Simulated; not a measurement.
# BaHg (Pm-3m): equation of state

Aim: energy against volume of BaHg in PBE, for its equilibrium volume and stiffness.

Everything below comes from runs of the program. Logs are shortened: lines on timing, memory, paths and dates and some standing lists are left out, and cuts for length are marked.

**1. Starting point**

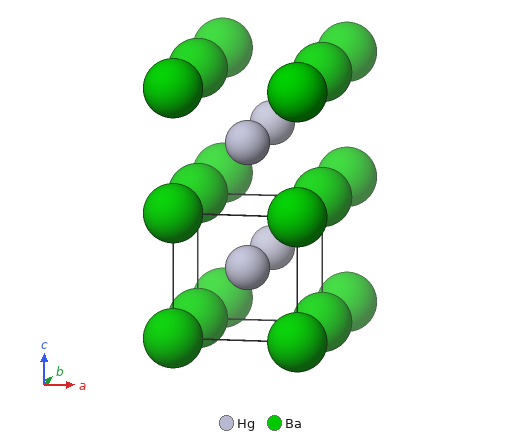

The structure, seen slightly off an axis (mercury light grey, barium green).

The cell comes from a database or a generator and needn't be the stable form of this composition.

**2. Equation of state, PBE**

Potentials or basis: all-electron LAPW, scalar-relativistic.

This step only gathers the single runs of the series.

Results:

```yaml
Equilibrium_volume: 37.19 Å³/atom
Bulk_modulus: 23 GPa
Pressure_derivative_of_the_bulk_modulus: 4.8
```

Energy against volume, from the lowest point:
```tsv
volume (Å³/atom)	energy (meV/atom)
34.296	19.21
35.025	10.33
35.755	4.37
36.485	1.02
37.215	0.00
37.944	1.06
38.674	3.98
```

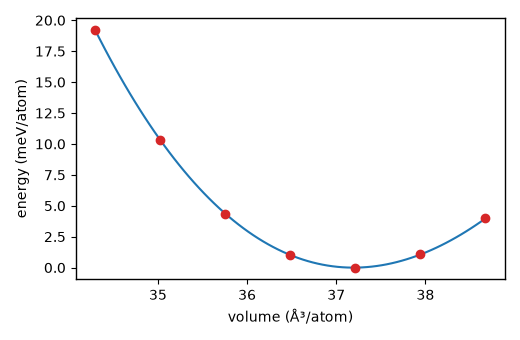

Energy against volume with the fitted curve.

The run has no spin-orbit coupling, so splittings on Ba, Hg are missing.

Run time: the PBE equation of state behind this (2 atoms in its input) took 49 s on one thread of Arm Neoverse V2. The host was shared with other jobs. The program was a development build.
